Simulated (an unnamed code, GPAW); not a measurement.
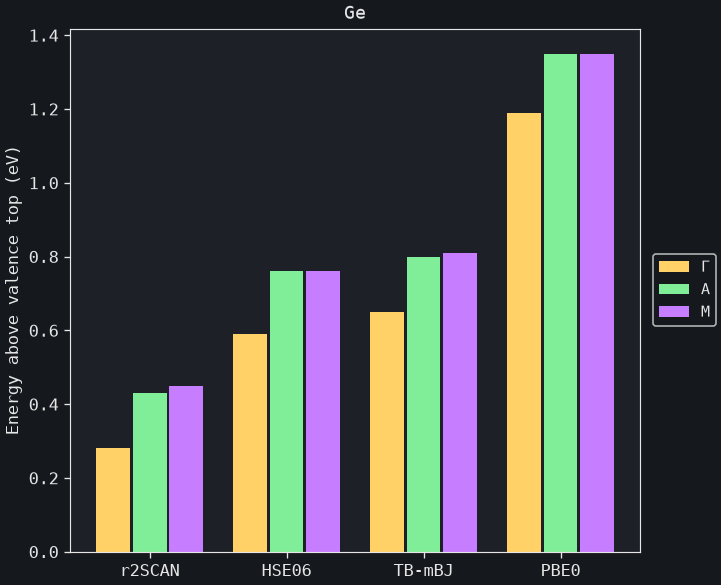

Lowest conduction level at each named k point, counted from the valence-band top at Γ, by several methods on one cell of Ge, space group P6_3/mmc, 8 atoms in the cell; a = 4.003 Å, c = 13.157 Å (hexagonal axes). All runs are without spin-orbit coupling and carry no moments.

### Does PBE0 shift these levels rigidly from r2SCAN?

The shifts are +0.91 eV at Γ, +0.92 eV at A and +0.90 eV at M, and at points that aren't plotted +0.92 eV (L): over the named points that both runs hold, a spread of 0.02 eV on a mean of 0.91 eV, so one shift describes them well.

### How do the methods rank at Γ?

From low to high: r2SCAN 0.28, HSE06 0.59, TB-mBJ 0.65, PBE0 1.19 eV. Too close to rank are HSE06 against TB-mBJ (different programs, potentials and cutoffs).

### Do the methods agree on which of these conduction levels is lowest?

Yes: all put it at Γ.

| method | program | Γ (eV) | A (eV) | M (eV) |
| --- | --- | --- | --- | --- |
| r2SCAN | unnamed code | 0.28 | 0.43 | 0.45 |
| HSE06 | unnamed code | 0.59 | 0.76 | 0.76 |
| TB-mBJ | GPAW | 0.65 | 0.80 | 0.81 |
| PBE0 | unnamed code | 1.19 | 1.35 | 1.35 |

Settings. r2SCAN: unnamed-code PAW, 8×8×2 k mesh, 500 eV cutoff, Fermi-Dirac smearing of 0.05 eV (unnamed code). HSE06: unnamed-code PAW, 6×6×2 k mesh, 420 eV cutoff, Fermi-Dirac smearing of 0.05 eV (unnamed code). TB-mBJ: GPAW PAW data sets for LDA (gpaw-data 1.2.1), 6×6×2 k mesh, 600 eV cutoff, Fermi-Dirac smearing of 0.05 eV (GPAW). PBE0: unnamed-code PAW, 6×6×2 k mesh, 420 eV cutoff, Fermi-Dirac smearing of 0.05 eV (unnamed code).

These are four of the 7 methods that were run on this cell. The runs come from different programs and meshes, which adds differences of its own. Spin-orbit coupling is left out, which matters for Ge. The PAW data sets were made with another functional. This isn't the form of Ge at room conditions, which is diamond. HSE06 and PBE0: the k mesh is thin for exact exchange. LDA, GGA and most meta-GGA functionals understate gaps. TB-mBJ: this is a model potential built to give gaps, with no total energy.

Wall-clock times with 8 atoms in the input: r2SCAN band structure in the unnamed code, 18 s on 4 threads; PBE0 single point in the unnamed code, 65 s on one NVIDIA H100 GPU, with 2 threads; HSE06 band structure in the unnamed code, 4.1 min on one NVIDIA H100 GPU, with 2 threads. They ran on various AMD EPYC, Arm Neoverse and Intel Xeon processors, plus one NVIDIA H100 GPU for 2 of the runs. This isn't a like-for-like benchmark. The hosts were shared with other jobs. The unnamed code was a development build.
